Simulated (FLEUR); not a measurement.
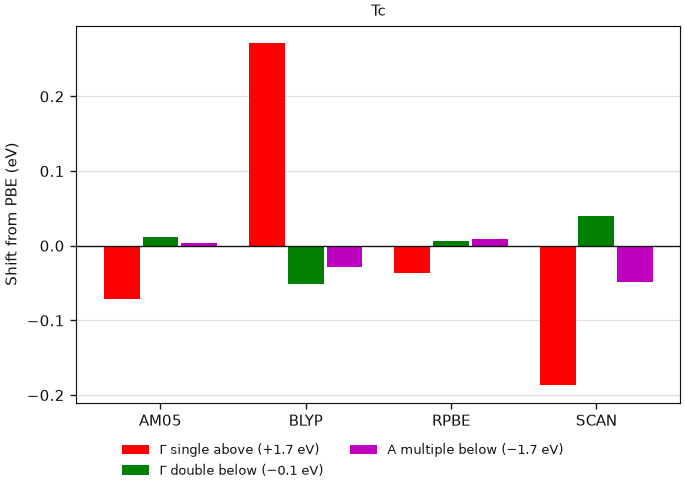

Levels near the Fermi level of hcp Tc, space group P6_3/mmc (No. 194), 2 atoms in the cell (a = 2.740 Å, c = 4.398 Å (hexagonal axes)), a metal, by five methods on one cell, as shifts from PBE. Each level is counted from the Fermi level of its run and named by k point, degeneracy (spin aside) and side; the legend gives its PBE energy.

> Which method departs most from PBE, and how?

BLYP: it moves Γ single above by +0.27 eV, Γ double below by −0.05 eV and A multiple below by −0.03 eV.

| method | Γ single above (eV) | Γ double below (eV) | A multiple below (eV) |
| --- | --- | --- | --- |
| AM05 | 1.61 | −0.10 | −1.67 |
| BLYP | 1.95 | −0.16 | −1.70 |
| PBE | 1.68 | −0.11 | −1.67 |
| RPBE | 1.64 | −0.10 | −1.66 |
| SCAN | 1.49 | −0.07 | −1.72 |

Settings. AM05: all-electron, 11×11×6 k mesh, Fermi-Dirac smearing of 0.05 eV (FLEUR MaX-R8.1 (later development tree)). BLYP: all-electron, 11×11×6 k mesh, Fermi-Dirac smearing of 0.05 eV (FLEUR). PBE: all-electron, 11×11×6 k mesh, Fermi-Dirac smearing of 0.05 eV (FLEUR MaX-R8.1 (later development tree)). RPBE: all-electron, 11×11×6 k mesh, Fermi-Dirac smearing of 0.05 eV (FLEUR). SCAN: all-electron, 11×11×6 k mesh, Fermi-Dirac smearing of 0.05 eV (FLEUR). No run carries moments or holds spin-orbit coupling.

SCAN: the meta-GGA is that of a development version, with a GGA for the radial functions and cores and without core tails. The Fermi levels are those of this mesh and smearing.

Wall times with 2 atoms in the input: RPBE band structure, 22 s; AM05 band structure, 22 s; BLYP band structure, 23 s; SCAN band structure, 38 s; PBE single point, 45 s. They ran on one thread of Arm Neoverse V1 or Arm Neoverse V2. Launch command of the longest: `inpgen -f crystal.txt -profile fastHighL; fleur_MPI`. The times give a sense of scale, and aren't a controlled comparison. The hosts were shared, so the times are rough.
